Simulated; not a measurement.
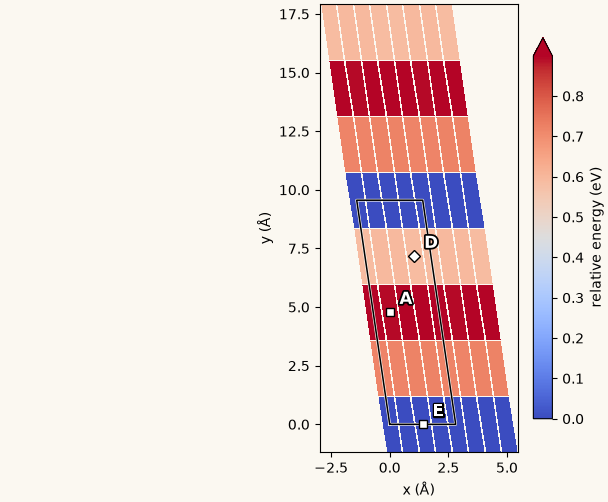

Si on an Al(101) slab cut from the P6_3/mmc phase, its upper half relaxed before the scan (18 atoms of substrate and one adsorbate in a 2 × 1 cell). Si is moved over the surface cell at a fixed height above a rigid substrate; the origin of the map has the adsorbate above Al17; the height is held at 3.40 Å. Places are given modulo a cell vector. The map is drawn in real space over the plane of the surface. The scan uses a 4 × 4 grid. Places are given in fractions of the 1 × 1 surface cell. Energies: eV, counted from the lowest grid point. The runs have no spin polarisation, so an open-shell adsorbate far from the surface lies too high. At a fixed height the lowest place need not be the adsorption site. Computed with DFT PBE+D3(BJ), scalar-relativistic, plane waves, PAW. Settings: cutoff 420 eV, k-mesh 5×3×1, gaussian smearing 0.1 eV, no spin polarisation.

In the figure: one coloured cell a grid point, the outline of one cell of the 2 × 2 shown, one colour for all values above the top of the scale, lettered points.

### Is D the lowest point of the computed grid?

No. D lies 0.59 eV above the lowest grid point, which is at a bridge site between two Al atoms, (2/4, 0/4) of the cell vectors.

### Rank the lettered points by energy, lowest first.

E (0.00 eV), D (0.59 eV), A (0.90 eV).

PAW datasets: the set soft_1.

Timing: the run behind this (19 atoms in its input) needed 33 min on one thread of Arm Neoverse V2. Command: `dft run input.yaml --threads 1 --pin off --max-ram 3072MiB --backend cpu --events-out ev --progress --plain --runs-dir out`. The host was shared with other jobs. The program was a development build.
